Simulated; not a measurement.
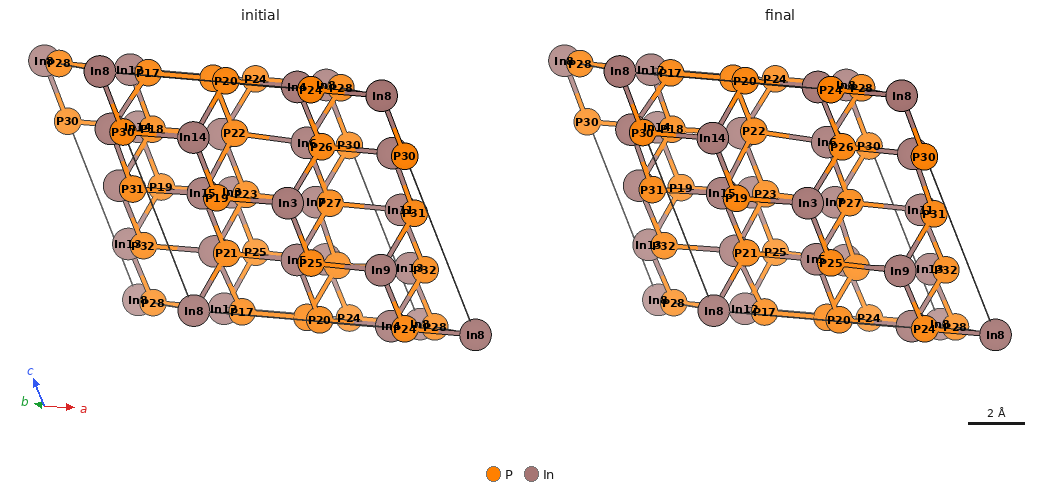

The structure of a defect cell of composition In15P17 (cell charge +2) before (left) and after (right) a relaxation, at one scale.

A ball-and-stick model of the cell of the calculation, seen from a free direction.

Case: P on a In site (a), charge +2, atoms relaxed at the host's cell.

Level of theory: DFT PBE, scalar-relativistic, plane waves, PAW. Settings: plane-wave cutoff 420 eV; k-point mesh 2 × 2 × 2; occupations gaussian; smearing width 0.02 eV; mesh shifted by (0.5, 0.5, 0.5); no spin polarisation; atoms relaxed in a fixed cell; force threshold 0.025 eV/Å; at most 45 steps.

Summarise the run.

Answer. Over 3 accepted moves (4 points after the start) the energy falls by 0.169 eV per cell of the calculation. Largest force component: 0.41 eV/Å at the start, 0.0017 eV/Å at the end. 1 step only repeated the SCF at the same geometry. The largest moves, 0.089 Å, are those of P atoms. By element the largest moves are P 0.089 Å, In 0.039 Å. The cell stays as it was. Some distances before and after: P–P 2.376 → 2.287 Å, In–P 2.645 → 2.695 Å, In–P 2.568 → 2.557 Å, In–P 2.594 → 2.601 Å.

Limits of the set-up: the cell is charged, on a uniform background, and energies carry no finite-size correction.

A run of the PBE relaxation behind this (32 atoms in its input) took 67 s of wall time on 4 threads of Arm Neoverse V2, with a peak memory of 1.7 GiB. Launch command: `dft run input.yaml --threads 4 --pin off --max-ram 6144MiB --backend cpu --events-out ev --progress --plain --runs-dir out`. The machine was shared with other jobs. The program was a development build.
